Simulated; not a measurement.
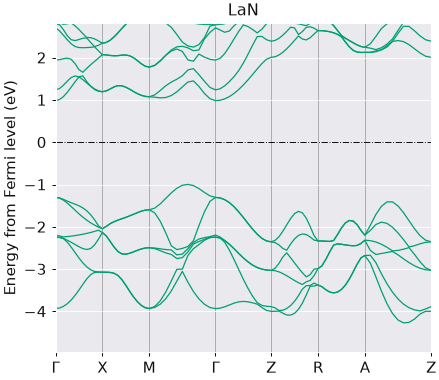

Band structure. Energies are counted from the Fermi level. The path runs straight from each named point to the next.

Which Bravais lattice do the labels of the path belong to?

Answer. A primitive tetragonal lattice: the path Γ–X–M–Γ–Z–R–A–Z runs through the special points of its Brillouin zone.

System: LaN, space group P4/nmm, 4 atoms in the cell.

Space group P4/nmm:1 (No. 129). a = 4.458 Å, b = 4.458 Å, c = 3.756 Å, α = 90.00°, β = 90.00°, γ = 90.00°
| atom | site | symmetry | x | y | z |
| --- | --- | --- | --- | --- | --- |
| La | 2c | 4mm | 0.0000 | 0.5000 | 0.7385 |
| N | 2a | -4m2 | 0.0000 | 0.0000 | 0.0000 |

Level of theory: r2SCAN, all-electron LAPW, no spin polarisation, no spin-orbit coupling, 6×6×7 k mesh.

Read off the fundamental gap and say whether it is direct.

Answer. A semiconductor. The gap along this path is 1.98 eV and indirect, from the valence-band top between M and Γ to the conduction-band bottom at Γ; the smallest direct gap is 2.28 eV, between M and Γ. At M the lowest conduction band lies only 0.09 eV higher.

How much do the top valence band and the lowest conduction band disperse along the path?

Answer. The top valence band spans 1.4 eV and the lowest conduction band 1.7 eV.

Spin-orbit coupling is left out, which matters for La. Semilocal functionals put the empty 4f levels of La too low. LDA, GGA and most meta-GGA functionals understate gaps. The usual form of LaN is rocksalt.

Cost: a run of the r2SCAN band structure behind this (4 atoms in its input) took 13 s of wall time on 4 threads of AMD EPYC 7B13 (Zen 3), with a peak memory of 0.57 GiB. Launch command: `dft run input.yaml --threads 4 --pin off --max-ram 12288MiB --backend cpu --events-out ev --progress --plain --runs-dir out`. The host was shared with other jobs. The program was a development build.
